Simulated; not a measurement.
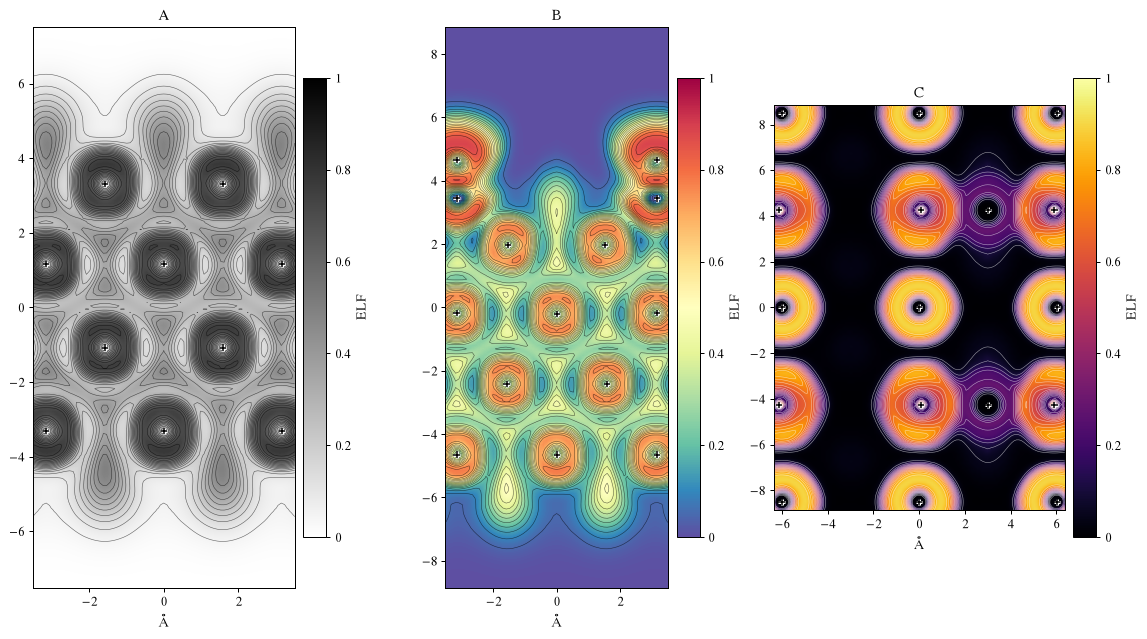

The electron localisation function of 3 systems, each on a plane through atoms (crosses mark nuclei in the plane).

Computed with an electronic-structure code, DFT PBE, scalar-relativistic, plane waves, PAW.

System 1: Mo16CO (slab), the (11̄0) plane of the calculation cell, a cut from vacuum to vacuum. Relaxed with some atoms held in place (force components of up to 0.7 eV/Å remain on those); computed without spin polarisation.

```
CELL_PARAMETERS angstrom
5.47405 0.00000 0.00000
-1.82468 5.16098 0.00000
0.00000 0.00000 26.85431
ATOMIC_POSITIONS crystal
Mo 0.25000 0.25000 0.31652
Mo 0.25000 0.75000 0.31652
Mo 0.75000 0.25000 0.31652
Mo 0.75000 0.75000 0.31652
Mo 0.50000 0.50000 0.39974
Mo 0.50000 0.00000 0.39974
Mo 0.00000 0.50000 0.39974
Mo 0.00000 0.00000 0.39974
Mo 0.75000 0.75000 0.48270
Mo 0.75000 0.25000 0.48387
Mo 0.25000 0.75000 0.48387
Mo 0.25000 0.25000 0.48193
Mo 0.00668 0.00668 0.56308
Mo 0.99516 0.50484 0.56488
Mo 0.50484 0.99516 0.56488
Mo 0.49332 0.49332 0.56308
C 0.75000 0.75000 0.61769
O 0.75000 0.75000 0.66251
```

System 2: Mo (slab), the (11̄0) plane of the calculation cell, a cut from vacuum to vacuum. Relaxed with some atoms held in place (force components of up to 0.6 eV/Å remain on those); computed without spin polarisation.

```
Mo
1.0
     5.47405    0.00000    0.00000
    -1.82468    5.16098    0.00000
     0.00000    0.00000   23.70431
Mo
16
Direct
  0.25000 0.25000 0.35858
  0.25000 0.75000 0.35858
  0.75000 0.25000 0.35858
  0.75000 0.75000 0.35858
  0.50000 0.50000 0.45286
  0.50000 0.00000 0.45286
  0.00000 0.50000 0.45286
  0.00000 0.00000 0.45286
  0.75000 0.75000 0.54751
  0.75000 0.25000 0.54751
  0.25000 0.75000 0.54751
  0.25000 0.25000 0.54751
  0.00000 0.00000 0.63771
  0.00000 0.50000 0.63771
  0.50000 0.00000 0.63771
  0.50000 0.50000 0.63771
```

System 3: Cs2SnI6, the (110) plane of the conventional cell. Space group Fm-3m.

### Match each panel to its system.

Panel A is system 2, Mo: the plane holds Mo. Mo–Mo (2.66 Å): the ELF is about 0.35 at the midpoint. Panel B is system 1, Mo16CO: the plane holds Mo, C and O. C–O (1.20 Å): the ELF peaks at about 0.85 between the atoms. Panel C is system 3, Cs2SnI6: the plane holds Cs, Sn and I. Sn–I (2.91 Å): the ELF peaks at about 0.70 in the valence shell of I, 1.3 Å from its nucleus, and is about 0.65 at the midpoint.

Wall times: PBE cell relaxation (9 atoms), 2.1 min on 4 threads of AMD EPYC (Zen 3); PBE relaxation (2 runs, 16 to 18 atoms), 2.1 to 2.9 min each on 4 threads of Intel Xeon Platinum 8488C (Sapphire Rapids). Launch command: `dft run input.yaml --threads 4 --pin off --max-ram 10240MiB --backend cpu --events-out ev --progress --plain --runs-dir out`. Each time covers all that its run computed. The hosts were shared, so the times are rough. The program was a development build.
